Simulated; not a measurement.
SrLaCuO$_{4}$ (21 atoms in the cell), run with an electronic-structure code.

```
crystal:
  lattice:
    - [-3.8189030346, -3.8189030346, 0.0]
    - [-1.9094515173, -1.9094515173, 6.1712579291]
    - [-7.6378060691, 3.8189030346, 0.0]
  atoms:
    - { symbol: Cu, position: [0.664200199, 0.0049329353, 0.6666666667] }
    - { symbol: Cu, position: [0.3308668657, 0.0049329353, 0.3333333333] }
    - { symbol: Cu, position: [0.9975335324, 0.0049329353, 0.0] }
    - { symbol: La, position: [0.3063046673, 0.7207239988, 0.6666666667] }
    - { symbol: La, position: [0.9729713339, 0.7207239988, 0.3333333333] }
    - { symbol: La, position: [0.6396380006, 0.7207239988, 1.0] }
    - { symbol: O, position: [0.8381703036, 0.9903260594, 0.8333333333] }
    - { symbol: O, position: [0.5048369703, 0.9903260594, 0.5] }
    - { symbol: O, position: [0.1715036369, 0.9903260594, 0.1666666667] }
    - { symbol: O, position: [0.0048369703, 0.9903260594, 0.5] }
    - { symbol: O, position: [0.6715036369, 0.9903260594, 0.1666666667] }
    - { symbol: O, position: [0.3381703036, 0.9903260594, 0.8333333333] }
    - { symbol: O, position: [0.8305875454, 0.6721582425, 0.6666666667] }
    - { symbol: O, position: [0.4972542121, 0.6721582425, 0.3333333333] }
    - { symbol: O, position: [0.1639208788, 0.6721582425, 0.0] }
    - { symbol: O, position: [0.4952335802, 0.342866173, 0.6666666667] }
    - { symbol: O, position: [0.1619002468, 0.342866173, 0.3333333333] }
    - { symbol: O, position: [0.8285669135, 0.342866173, 1.0] }
    - { symbol: Sr, position: [0.0273334009, 0.2786665316, 0.6666666667] }
    - { symbol: Sr, position: [0.6940000675, 0.2786665316, 0.3333333333] }
    - { symbol: Sr, position: [0.3606667342, 0.2786665316, 0.0] }
basis:
  ecutwfc: 420
  xc_grid: 2
kpoints:
  mp_grid: { grid: [1, 1, 1], shift: [0.0, 0.0, 0.0] }
hamiltonian:
  xc: pbesol
scf:
  occupations: { method: gaussian, width: 0.05 }
  max_iter: 60
output:
  forces: true
  eigenvalues: true
  stress: true
```

Command:
```bash
dft run input.yaml --threads 8 --pin off --max-ram 14336MiB --backend cpu --events-out ev --progress --plain --runs-dir out
```

Q: What does the convergence history look like?

A: The run converged; it took 21 iterations. The residual falls at every step. The input holds a fault (one k-point for a small cell). The SCF closed all the same, which doesn't make the results meaningful for the real system.

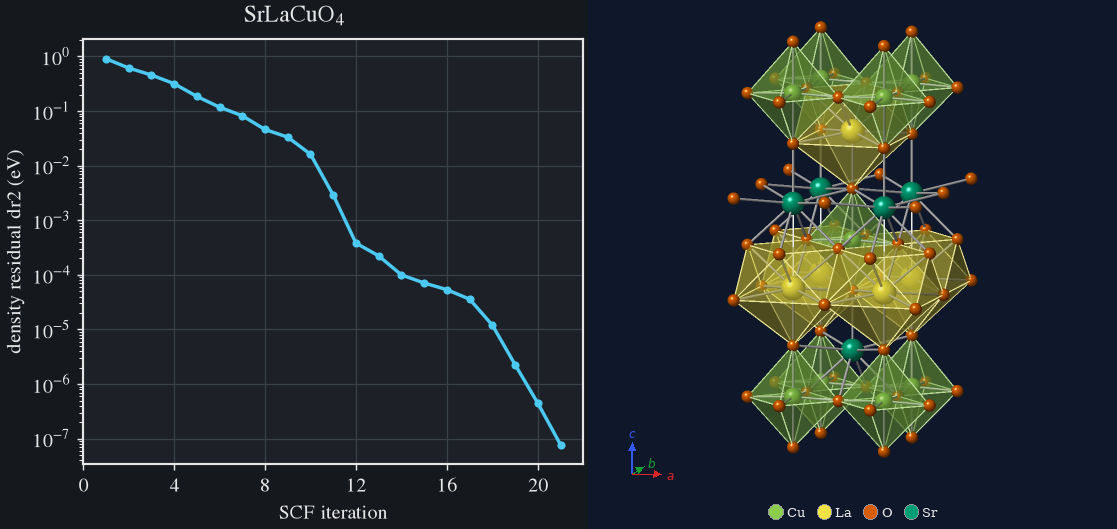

Beside the plot: the structure in its conventional cell.

SCF iterations of a calculation: density residual dr2. The starting density is a sum of atomic densities corrected by a trained network.

The run behind this (21 atoms in its input) needed 1.9 s (wall time) on 8 threads of Arm Neoverse V1, with a peak memory of 0.49 GiB. The host was shared, so the time is rough. The program was a development build.
